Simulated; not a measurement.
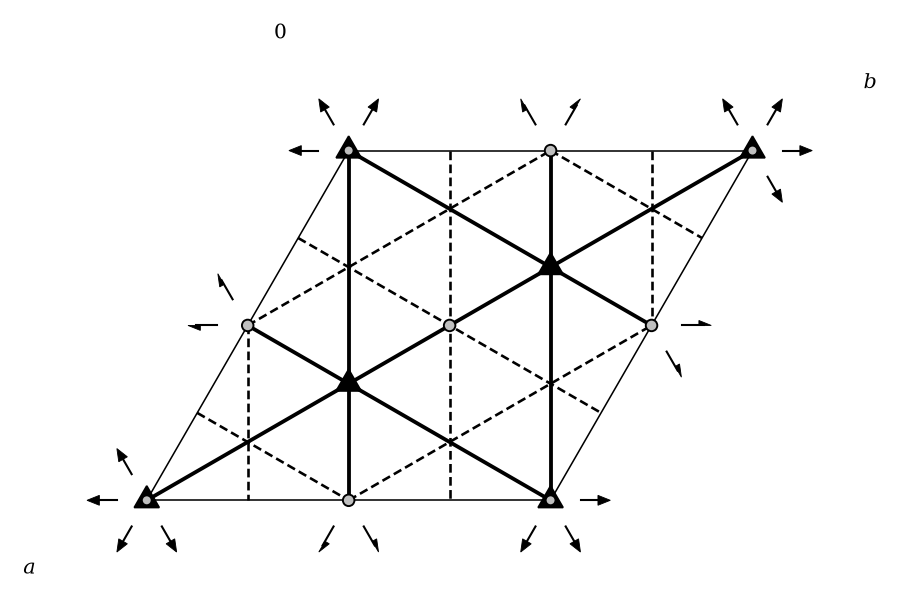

Symmetry elements of a space group, projected down c, computed from the operations of a computed or model structure of composition CaMg2As2.

Symbols follow the International Tables: origin at the upper left, the third axis towards the viewer; heavy, dashed, dotted, dash-dotted and dash-dot-dot lines are mirror, in-plane glide, out-of-plane glide, diagonal (n; with arrows d) and double (e) glide planes seen edge on; arrows at the rim are 2 (full head) and 2₁ (half head) axes in the plane; the corner sign is a plane parallel to the page; fractions are heights. Handed screw axes carry their printed symbol instead of tails.

Question: Identify the space group.

Answer: No. 164, P-3m1; primitive trigonal (hexagonal lattice), point group -3m, 12 general positions a cell.

Question: List the elements shown.

Answer: −3 axes along c at (0, 0); 3 axes along c at (1/3, 2/3), (2/3, 1/3); inversion centres at (0, 0), (0, 1/2), (1/2, 0), (1/2, 1/2); mirror planes holding c and [1 2 0] or [2 1 0] or [−1 1 0]; in-plane glide planes holding c and [1 2 0] or [2 1 0] or [−1 1 0]; 2 axes along [1 1 0] at height 0; 2 axes along a at height 0; 2 axes along b at height 0; 2₁ axes along [1 1 0] at height 0; 2₁ axes along a at height 0; 2₁ axes along b at height 0. Heights repeat every half period; positions are (a, b) fractions, modulo 1.

Question: Write the general positions (in any order).

Answer: x, y, z; −x, −y, −z; −y, x−y, z; y, −x+y, −z; −x+y, −x, z; x−y, x, −z; y, x, −z; −y, −x, z; x−y, −y, −z; −x+y, y, z; −x, −x+y, −z; x, x−y, z

The PBEsol relaxation behind this (5 atoms in its input) took 13 s (wall time) on 2 threads of AMD EPYC 7R13 (Zen 3), with a peak memory of 0.58 GiB. The command was `dft run input.yaml --threads 2 --pin off --max-ram 29491MiB --backend cpu --events-out ev --progress --plain --runs-dir out`. The host was shared, and the program was a development build.
